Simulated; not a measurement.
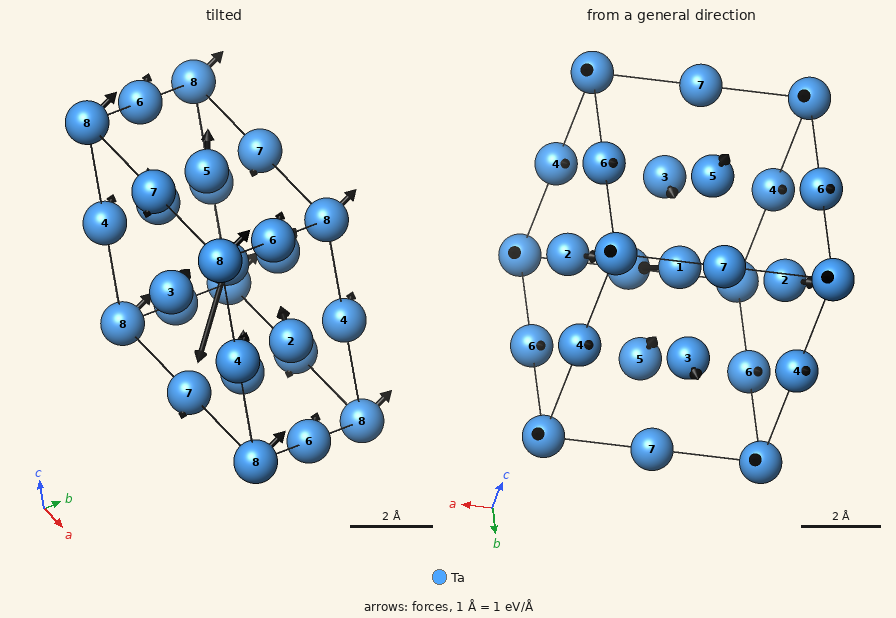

The crystal in a spheres-only representation, seen slightly off an axis and from a general direction. The lines enclose the simulation cell; boundary atoms appear with their images. The arrows are the computed forces on the atoms.

System: Ta. Theory: DFT PBEsol, scalar-relativistic, plane waves, PAW. Numerical settings: plane waves up to 420 eV, a 10×10×10 grid in reciprocal space, Gaussian smearing of 0.15 eV, no spin polarisation.

Would an optimiser stop at this geometry?

No. The atoms still feel forces of up to about 2.2 eV/Å, far above a usual threshold of 0.01 to 0.03 eV/Å.

Which atom is furthest from force balance?

Ta1, about 2.2 eV/Å.

Its origin is a structure as deposited in the Crystallography Open Database. The cell was then strained or its atoms displaced on purpose. A calculation with the program used it as input.

Run time: the PBEsol single point behind this (8 atoms in its input) took 23 s on 2 threads of Intel Xeon Platinum 8488C (Sapphire Rapids), with a peak memory of 0.9 GiB. The host was shared with other jobs. The program was a development build.
